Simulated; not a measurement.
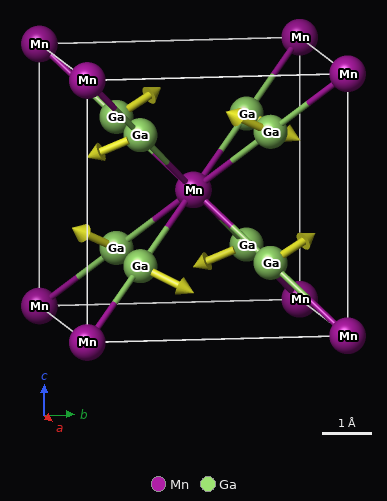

One vibrational mode of solid MnGa4 at the zone centre. The yellow arrows give the relative displacements of the atoms. The picture is a ball-and-stick view of the conventional cell (2 times the calculation's cell), seen slightly off an axis. Lengths and directions refer to the drawn axes.

Computed with DFT PBEsol, scalar-relativistic, plane waves, PAW. (plane-wave cutoff 420 eV; k-point mesh 10 × 10 × 10; occupations gaussian; smearing width 0.2 eV; collinear spin)

The frequencies depend somewhat on the k-mesh and the smearing.

Describe the mode and give its frequency.

Answer. This is the E_u mode (doubly degenerate; one member of the set is drawn) at 54 cm⁻¹, the lowest optical level, silent by symmetry (neither infrared- nor Raman-active). The Mn atoms stay at rest; atoms of one kind move against one another, with no net shift of their sublattice.

The PBEsol phonon run behind this needed 7.5 min on 2 threads of Arm Neoverse V2, with a peak memory of 4.1 GiB. The host was shared, so the time is rough. The program was a development build.
